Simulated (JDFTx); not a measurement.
Run report: MgTl, geometry relaxation (part 2 of 2)

Continued. System: MgTl (2 atoms in the cell). Method: Kohn-Sham DFT of a periodic cell, r2SCAN, SG15-PBE-1.2, no spin polarisation (JDFTx 1.7.0 (patched build)); cutoff 1088.45 eV, 3×3×3 k-mesh, fermi-dirac of 0.05 eV. The structure derives from an entry of the Crystallography Open Database. The settings are looser than a standard set-up, so the numbers are not reference values.

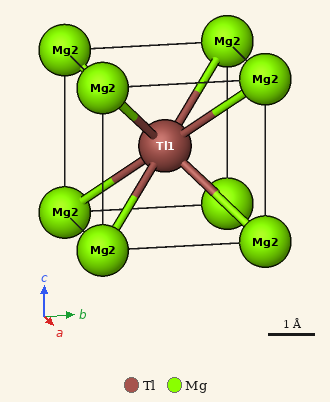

**Figure 1.** The geometry at step 3 of the log (ball-and-stick view of the cell of the calculation, seen slightly off an axis; atoms are numbered from 1 in the order of the input).

**The program's output, continued**
```
-------- Electronic minimization -----------
Will mix electronic and kinetic density at each iteration.
	FillingsUpdate:  mu: +0.352419133  nElectrons: 23.000000
	FillingsUpdate:  mu: +0.325396273  nElectrons: 23.000000
SCF: Cycle:  0   F: -101.991588946811987   dF: -4.097e-02   |Residual|: 9.006e-01   |deigs|: 2.610e-03
	FillingsUpdate:  mu: +0.327301730  nElectrons: 23.000000
SCF: Cycle:  1   F: -102.001816577122781   dF: -1.023e-02   |Residual|: 4.266e-01   |deigs|: 2.422e-02
	FillingsUpdate:  mu: +0.328649259  nElectrons: 23.000000
SCF: Cycle:  2   F: -102.004408011054224   dF: -2.591e-03   |Residual|: 6.826e-02   |deigs|: 2.052e-02
	FillingsUpdate:  mu: +0.328090746  nElectrons: 23.000000
SCF: Cycle:  3   F: -102.004571579720974   dF: -1.636e-04   |Residual|: 3.050e-02   |deigs|: 3.802e-03
	FillingsUpdate:  mu: +0.328134151  nElectrons: 23.000000
SCF: Cycle:  4   F: -102.004595570713931   dF: -2.399e-05   |Residual|: 9.273e-03   |deigs|: 1.573e-03
	FillingsUpdate:  mu: +0.328265593  nElectrons: 23.000000
SCF: Cycle:  5   F: -102.004605300778294   dF: -9.730e-06   |Residual|: 2.532e-03   |deigs|: 7.157e-04
	FillingsUpdate:  mu: +0.328299623  nElectrons: 23.000000
SCF: Cycle:  6   F: -102.004605936757244   dF: -6.360e-07   |Residual|: 2.604e-03   |deigs|: 2.325e-04
	FillingsUpdate:  mu: +0.328399099  nElectrons: 23.000000
SCF: Cycle:  7   F: -102.004606449398992   dF: -5.126e-07   |Residual|: 8.187e-04   |deigs|: 1.121e-04
	FillingsUpdate:  mu: +0.328425857  nElectrons: 23.000000
SCF: Cycle:  8   F: -102.004606538336631   dF: -8.894e-08   |Residual|: 3.036e-04   |deigs|: 5.752e-05
	FillingsUpdate:  mu: +0.328435021  nElectrons: 23.000000
SCF: Cycle:  9   F: -102.004606550773545   dF: -1.244e-08   |Residual|: 1.188e-04   |deigs|: 1.733e-05
	FillingsUpdate:  mu: +0.328436530  nElectrons: 23.000000
SCF: Cycle: 10   F: -102.004606551824438   dF: -1.051e-09   |Residual|: 8.520e-05   |deigs|: 3.129e-06
	FillingsUpdate:  mu: +0.328437851  nElectrons: 23.000000
SCF: Cycle: 11   F: -102.004606552011282   dF: -1.868e-10   |Residual|: 5.897e-05   |deigs|: 9.723e-06
	FillingsUpdate:  mu: +0.328437362  nElectrons: 23.000000
SCF: Cycle: 12   F: -102.004606552198581   dF: -1.873e-10   |Residual|: 1.530e-05   |deigs|: 2.569e-06
SCF: Converged (|Delta E|<1.000000e-09 for 2 iters).

Setting wave functions to eigenvectors of Hamiltonian
# Lattice vectors:
R =
[      6.99867            0            0  ]
[            0      6.99867            0  ]
[            0            0      6.99867  ]
unit cell volume = 342.805

# Strain tensor in Cartesian coordinates:
[    0.0208208            0            0  ]
[            0    0.0208208            0  ]
[            0            0    0.0208208  ]

# Stress tensor in Cartesian coordinates [Eh/a0^3]:
[ -8.54151e-06            0            0  ]
[            0 -8.54151e-06            0  ]
[            0            0 -8.54151e-06  ]

# Ionic positions in lattice coordinates:
ion Tl   0.500000000000000   0.500000000000000   0.500000000000000 1
ion Mg  -0.000000000000000  -0.000000000000000  -0.000000000000000 1

# Forces in Cartesian coordinates:
force Tl   0.000000000000000   0.000000000000000  -0.000000000000000 1
force Mg  -0.000000000000000   0.000000000000000   0.000000000000000 1

# Energy components:
   Eewald =      -69.4229101797750729
       EH =       24.7167060789143420
     Eloc =      -69.4459447468788653
      Enl =      -25.5146840131291874
      Exc =      -13.1068081050898755
       KE =       50.7699782574204264
-------------------------------------
     Etot =     -102.0036627085382293
       TS =        0.0009438436603550
-------------------------------------
        F =     -102.0046065521985810

LatticeMinimize: Iter:   2  F: -102.004606552198581  |grad|_K:  7.397e-04  alpha:  1.000e+00  linmin: -1.000e+00

-------- Electronic minimization -----------
Will mix electronic and kinetic density at each iteration.
	FillingsUpdate:  mu: +0.328437362  nElectrons: 23.000000
	FillingsUpdate:  mu: +0.325790597  nElectrons: 23.000000
SCF: Cycle:  0   F: -102.004473906710729   dF: -4.199e-04   |Residual|: 9.374e-02   |deigs|: 2.701e-05
	FillingsUpdate:  mu: +0.325978927  nElectrons: 23.000000
SCF: Cycle:  1   F: -102.004586806756038   dF: -1.129e-04   |Residual|: 4.417e-02   |deigs|: 2.463e-03
	FillingsUpdate:  mu: +0.326092251  nElectrons: 23.000000
[... 7 further cycles ...]
SCF: Cycle:  9   F: -102.004615452404877   dF: -2.505e-10   |Residual|: 2.884e-05   |deigs|: 2.443e-06
	FillingsUpdate:  mu: +0.326092378  nElectrons: 23.000000
SCF: Cycle: 10   F: -102.004615452447467   dF: -4.259e-11   |Residual|: 1.409e-05   |deigs|: 8.653e-07
SCF: Converged (|Delta E|<1.000000e-09 for 2 iters).

Setting wave functions to eigenvectors of Hamiltonian
# Lattice vectors:
R =
[       7.0117            0            0  ]
[            0       7.0117            0  ]
[            0            0       7.0117  ]
unit cell volume = 344.722

# Strain tensor in Cartesian coordinates:
[    0.0227206            0            0  ]
[            0    0.0227206            0  ]
[            0            0    0.0227206  ]

# Stress tensor in Cartesian coordinates [Eh/a0^3]:
[ -8.56284e-07            0            0  ]
[            0 -8.56284e-07            0  ]
[            0            0 -8.56284e-07  ]

# Ionic positions in lattice coordinates:
ion Tl   0.500000000000000   0.500000000000000   0.500000000000000 1
ion Mg  -0.000000000000000  -0.000000000000000  -0.000000000000000 1

# Forces in Cartesian coordinates:
force Tl  -0.000000000000000  -0.000000000000000   0.000000000000000 1
force Mg  -0.000000000000000  -0.000000000000000  -0.000000000000000 1

# Energy components:
   Eewald =      -69.2939468102967737
       EH =       24.7876976914425491
     Eloc =      -69.6438950204576912
      Enl =      -25.5169892303106494
      Exc =      -13.1044921593099115
       KE =       50.7679539168601082
-------------------------------------
     Etot =     -102.0036716120723668
       TS =        0.0009438403751073
-------------------------------------
        F =     -102.0046154524474673

LatticeMinimize: Iter:   3  F: -102.004615452447467  |grad|_K:  7.457e-05  alpha:  1.000e+00  linmin: -1.000e+00

-------- Electronic minimization -----------
Will mix electronic and kinetic density at each iteration.
	FillingsUpdate:  mu: +0.326092378  nElectrons: 23.000000
	FillingsUpdate:  mu: +0.325815148  nElectrons: 23.000000
SCF: Cycle:  0   F: -102.004613737456182   dF: -4.408e-06   |Residual|: 9.592e-03   |deigs|: 3.200e-07
	FillingsUpdate:  mu: +0.325832359  nElectrons: 23.000000
SCF: Cycle:  1   F: -102.004615167415764   dF: -1.430e-06   |Residual|: 4.744e-03   |deigs|: 2.594e-04
	FillingsUpdate:  mu: +0.325846144  nElectrons: 23.000000
[... 4 further cycles ...]
SCF: Cycle:  6   F: -102.004615540971074   dF: -5.205e-10   |Residual|: 1.869e-05   |deigs|: 5.347e-06
	FillingsUpdate:  mu: +0.325845830  nElectrons: 23.000000
SCF: Cycle:  7   F: -102.004615541009528   dF: -3.845e-11   |Residual|: 1.211e-05   |deigs|: 1.010e-06
SCF: Converged (|Delta E|<1.000000e-09 for 2 iters).

Setting wave functions to eigenvectors of Hamiltonian
# Lattice vectors:
R =
[      7.01307            0            0  ]
[            0      7.01307            0  ]
[            0            0      7.01307  ]
unit cell volume = 344.924

# Strain tensor in Cartesian coordinates:
[    0.0229204            0            0  ]
[            0    0.0229204            0  ]
[            0            0    0.0229204  ]

# Stress tensor in Cartesian coordinates [Eh/a0^3]:
[ -5.41124e-08            0            0  ]
[            0 -5.41124e-08            0  ]
[            0            0 -5.41124e-08  ]

# Ionic positions in lattice coordinates:
ion Tl   0.500000000000000   0.500000000000000   0.500000000000000 1
ion Mg  -0.000000000000000  -0.000000000000000  -0.000000000000000 1

# Forces in Cartesian coordinates:
force Tl   0.000000000000000   0.000000000000000  -0.000000000000000 1
force Mg   0.000000000000000   0.000000000000000  -0.000000000000000 1

# Energy components:
   Eewald =      -69.2804119619973733
       EH =       24.7951691114539230
     Eloc =      -69.6646938408263452
      Enl =      -25.5172432430948106
      Exc =      -13.1042525698330063
       KE =       50.7677608033678638
-------------------------------------
     Etot =     -102.0036717009297291
       TS =        0.0009438400797964
-------------------------------------
        F =     -102.0046155410095281

LatticeMinimize: Iter:   4  F: -102.004615541009528  |grad|_K:  4.715e-06  alpha:  1.000e+00  linmin: -1.000e+00

-------- Electronic minimization -----------
Will mix electronic and kinetic density at each iteration.
	FillingsUpdate:  mu: +0.325845830  nElectrons: 23.000000
	FillingsUpdate:  mu: +0.325829803  nElectrons: 23.000000
SCF: Cycle:  0   F: -102.004615535627337   dF: -1.798e-08   |Residual|: 5.749e-04   |deigs|: 8.631e-08
	FillingsUpdate:  mu: +0.325830461  nElectrons: 23.000000
SCF: Cycle:  1   F: -102.004615539627181   dF: -4.000e-09   |Residual|: 2.936e-04   |deigs|: 1.487e-05
	FillingsUpdate:  mu: +0.325831652  nElectrons: 23.000000
SCF: Cycle:  2   F: -102.004615541040451   dF: -1.413e-09   |Residual|: 5.171e-05   |deigs|: 1.513e-05
	FillingsUpdate:  mu: +0.325831456  nElectrons: 23.000000
SCF: Cycle:  3   F: -102.004615541229526   dF: -1.891e-10   |Residual|: 2.422e-05   |deigs|: 2.213e-06
	FillingsUpdate:  mu: +0.325831434  nElectrons: 23.000000
SCF: Cycle:  4   F: -102.004615541267299   dF: -3.777e-11   |Residual|: 1.013e-05   |deigs|: 1.284e-06
SCF: Converged (|Delta E|<1.000000e-09 for 2 iters).

Setting wave functions to eigenvectors of Hamiltonian
# Lattice vectors:
R =
[      7.01315            0            0  ]
[            0      7.01315            0  ]
[            0            0      7.01315  ]
unit cell volume = 344.937

# Strain tensor in Cartesian coordinates:
[    0.0229328            0            0  ]
[            0    0.0229328            0  ]
[            0            0    0.0229328  ]

# Stress tensor in Cartesian coordinates [Eh/a0^3]:
[  3.45464e-08            0            0  ]
[            0  3.45464e-08            0  ]
[            0            0  3.45464e-08  ]

# Ionic positions in lattice coordinates:
ion Tl   0.500000000000000   0.500000000000000   0.500000000000000 1
ion Mg  -0.000000000000000  -0.000000000000000  -0.000000000000000 1

# Forces in Cartesian coordinates:
force Tl   0.000000000000000  -0.000000000000000   0.000000000000000 1
force Mg  -0.000000000000000  -0.000000000000000  -0.000000000000000 1

# Energy components:
   Eewald =      -69.2795731143462064
       EH =       24.7956329236953295
     Eloc =      -69.6659850260667923
      Enl =      -25.5172553500551054
      Exc =      -13.1042374547499261
       KE =       50.7677463203128099
-------------------------------------
     Etot =     -102.0036717012098819
       TS =        0.0009438400574202
-------------------------------------
        F =     -102.0046155412672988

LatticeMinimize: Iter:   5  F: -102.004615541267299  |grad|_K:  3.010e-06  alpha:  1.000e+00  linmin:  1.000e+00
LatticeMinimize: Converged (|Delta F|<1.000000e-06 for 2 iters).

Dumping 'run.eigStats' ...
	eMin: -2.595328 at state 2 ( [ +0.000000 +0.333333 +0.333333 ] spin 0 )
	HOMO: +0.299493 at state 3 ( [ +0.333333 +0.333333 +0.333333 ] spin 0 )
	mu  : +0.325831
	LUMO: +0.328930 at state 3 ( [ +0.333333 +0.333333 +0.333333 ] spin 0 )
	eMax: +0.894114 at state 3 ( [ +0.333333 +0.333333 +0.333333 ] spin 0 )
	HOMO-LUMO gap: +0.029437
	Optical gap  : +0.029437 at state 3 ( [ +0.333333 +0.333333 +0.333333 ] spin 0 )
Done!
```

**Trajectory as extended XYZ (Å, eV, eV/Å), 6 frames, from step=0 to step=5**
```
2
Lattice="3.6280 0.0000 0.0000 0.0000 3.6280 0.0000 0.0000 0.0000 3.6280" Properties=species:S:1:pos:R:3:forces:R:3 step=0 energy=-2775.65593
Tl    1.8140    1.8140    1.8140    0.0000   0.0000   0.0000
Mg    0.0000    0.0000    0.0000    0.0000   0.0000   0.0000
2
Lattice="3.6360 0.0000 0.0000 0.0000 3.6360 0.0000 0.0000 0.0000 3.6360" Properties=species:S:1:pos:R:3:forces:R:3 step=1 energy=-2775.66181
Tl    1.8180    1.8180    1.8180    0.0000   0.0000   0.0000
Mg    0.0000    0.0000    0.0000    0.0000   0.0000   0.0000
2
Lattice="3.7035 0.0000 0.0000 0.0000 3.7035 0.0000 0.0000 0.0000 3.7035" Properties=species:S:1:pos:R:3:forces:R:3 step=2 energy=-2775.68675
Tl    1.8518    1.8518    1.8518    0.0000   0.0000   0.0000
Mg    0.0000    0.0000    0.0000    0.0000   0.0000   0.0000
2
Lattice="3.7104 0.0000 0.0000 0.0000 3.7104 0.0000 0.0000 0.0000 3.7104" Properties=species:S:1:pos:R:3:forces:R:3 step=3 energy=-2775.68699
Tl    1.8552    1.8552    1.8552    0.0000   0.0000   0.0000
Mg    0.0000    0.0000    0.0000    0.0000   0.0000   0.0000
2
Lattice="3.7112 0.0000 0.0000 0.0000 3.7112 0.0000 0.0000 0.0000 3.7112" Properties=species:S:1:pos:R:3:forces:R:3 step=4 energy=-2775.68699
Tl    1.8556    1.8556    1.8556    0.0000   0.0000   0.0000
Mg    0.0000    0.0000    0.0000    0.0000   0.0000   0.0000
2
Lattice="3.7112 0.0000 0.0000 0.0000 3.7112 0.0000 0.0000 0.0000 3.7112" Properties=species:S:1:pos:R:3:forces:R:3 step=5 energy=-2775.68699
Tl    1.8556    1.8556    1.8556    0.0000   0.0000   0.0000
Mg    0.0000    0.0000    0.0000    0.0000   0.0000   0.0000
```

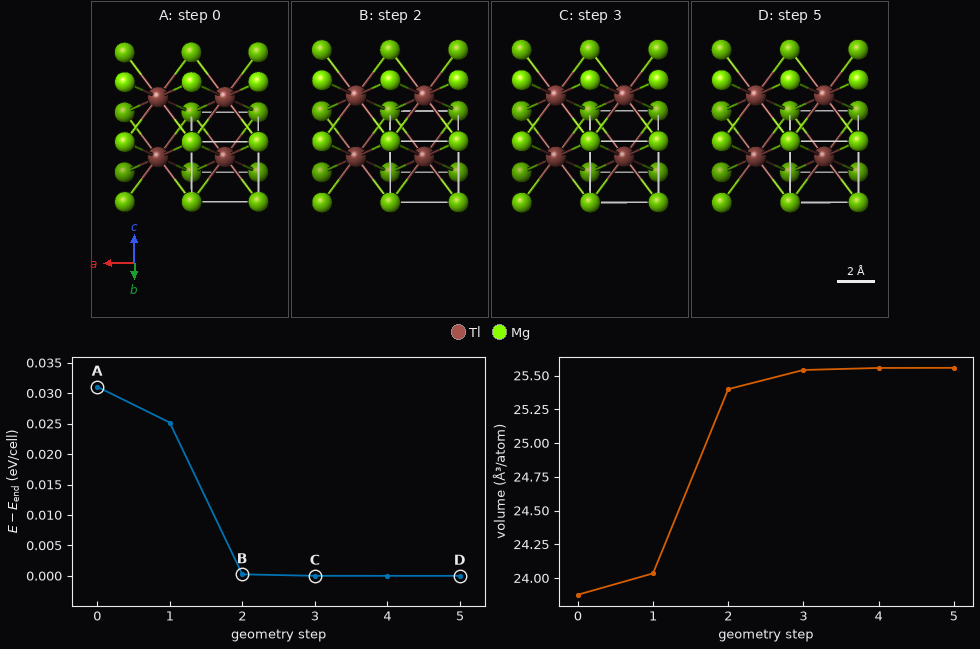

**Figure 2.** Frames of the relaxation (ball-and-stick view of the cell of the calculation, repeated 2 × 1 × 2, seen at an oblique angle) above the curves, on which the letters mark them (steps are counted from 0).

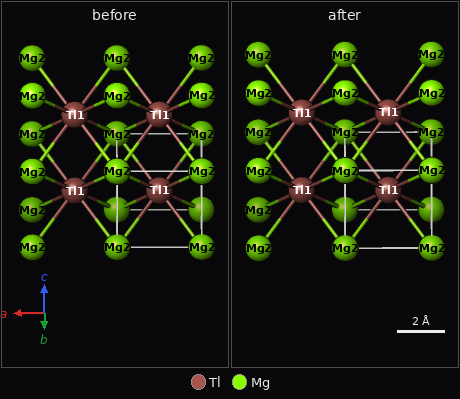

**Figure 3.** Before (left) and after (right) the relaxation, at one scale (ball-and-stick view of the cell of the calculation, repeated 2 × 1 × 2, seen at an oblique angle). The atoms keep their places relative to the cell (all moves are under 0.005 Å). The volume changes by +7.0 %, with a = b = c 3.628 → 3.711 Å (+2.3 %). Among the contacts that change: Tl1–Mg2 3.142 → 3.214 Å. The space group stays Pm-3m (No. 221). After 5 geometry steps the energy has fallen by 31.1 meV per cell of the calculation. All forces vanish by symmetry, so only the cell relaxes. (Atoms are counted from 1 in the order of the input.)

The run was set up as follows.

**Input**
```
lattice \
    6.8559263801     0.0000000000     0.0000000000 \
    0.0000000000     6.8559263801     0.0000000000 \
    0.0000000000     0.0000000000     6.8559263801
coords-type Lattice
ion Tl     0.5000000000     0.5000000000     0.5000000000 1
ion Mg     0.0000000000     0.0000000000     0.0000000000 1

ion-species pseudo/Tl.upf
ion-species pseudo/Mg.upf
elec-cutoff 40 320
elec-ex-corr mgga-x-r2scan mgga-c-r2scan
kpoint-folding 3 3 3
elec-smearing Fermi 0.0018374661
elec-n-bands 18
electronic-SCF nIterations 100 energyDiffThreshold 1e-09
electronic-minimize nIterations 30 energyDiffThreshold 1e-7
forces-output-coords Cartesian
lattice-minimize nIterations 40 energyDiffThreshold 1e-6

dump-name run.$VAR
dump End Ecomponents EigStats BandEigs Kpoints Forces Stress
```

Command:
```bash
jdftx -c 1 -i MgTl.in -o MgTl.out
```

**Results in brief**

| quantity | value |
| --- | --- |
| outcome | converged |
| space group (tolerance 0.01 Å) | Pm-3m (221) |
| electrons treated | 23 |
| free energy | −2775.6870 eV |
| Fermi energy | 8.866 eV |
| gap on the k-point mesh | none (metallic) |
| pressure | 0.00 GPa |
| final volume | 51.11 Å³ |
| largest force (length of the vector) at the end | under 0.001 eV/Å |
| final cell | a = 3.711 Å, b = 3.711 Å, c = 3.711 Å, α = 90.00°, β = 90.00°, γ = 90.00° |
| hardware | 1 thread of Arm Neoverse V1, 24 GiB of memory available, shared host |

**Remarks**

Settings noted for this run: functional set to r2SCAN. The settings depart from the standard set-up of this series, which can bear on the numbers. Points of doubt noted for this run: coarse mesh; metagga forces on grid. Spin–orbit coupling is left out, which matters for Tl.
